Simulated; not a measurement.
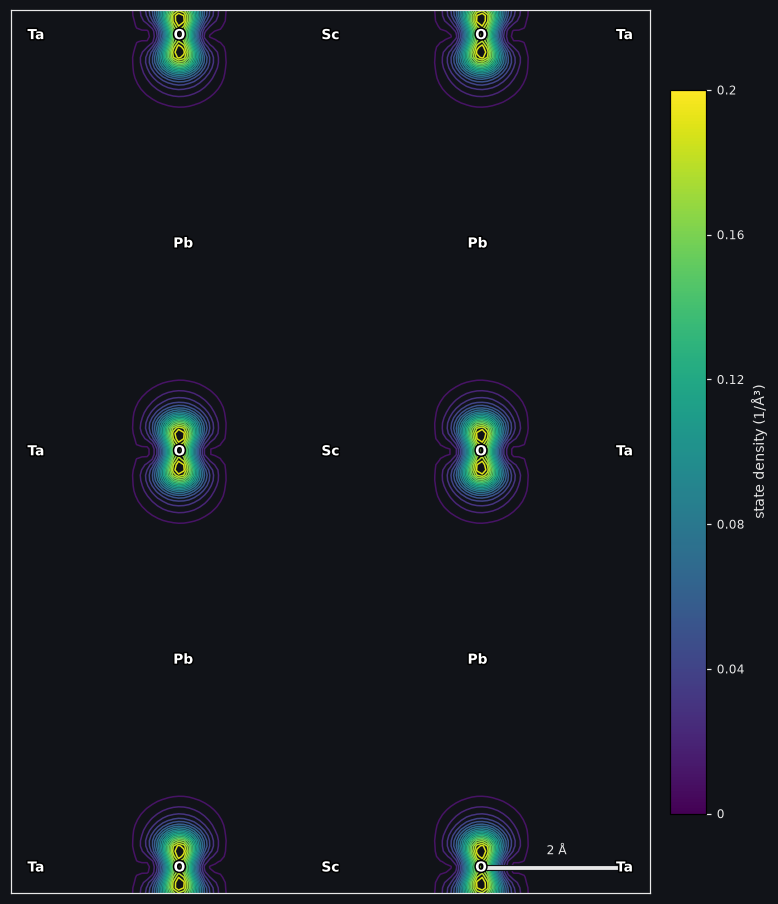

*ScTaPb2O6. Density of the Kohn–Sham states from −0.6 to 0.0 eV about the valence-band maximum (the top of the valence band), scaled to one electron a cell: a map on the (101) plane of the conventional cell.*

Space group Fm-3m. Spin-orbit coupling, left out here, splits and shifts the levels of such heavy elements, by tenths of an eV up to several eV. The cell comes from a database of computed structures, not from a measurement.

Theory: DFT PBE, scalar-relativistic, plane waves, PAW.

In a PAW calculation such maps are meaningful between the atoms, not at the nuclei.

**Which atoms and orbitals make up these states?**

Projected on a minimal set of atomic orbitals (Löwdin), they are O 2p (95 %). In space (atomic cells sized by Bader volumes) the density divides as O about 95 %, Pb little, Ta little and Sc little. It nearly vanishes midway along the shortest O–Ta contact. It nearly vanishes midway along the shortest O–Sc contact. Little of the density lies between the atoms' surroundings.

The run took 11 s on 2 threads of AMD EPYC (Zen 3), with other jobs on the host, peak memory 0.53 GiB.
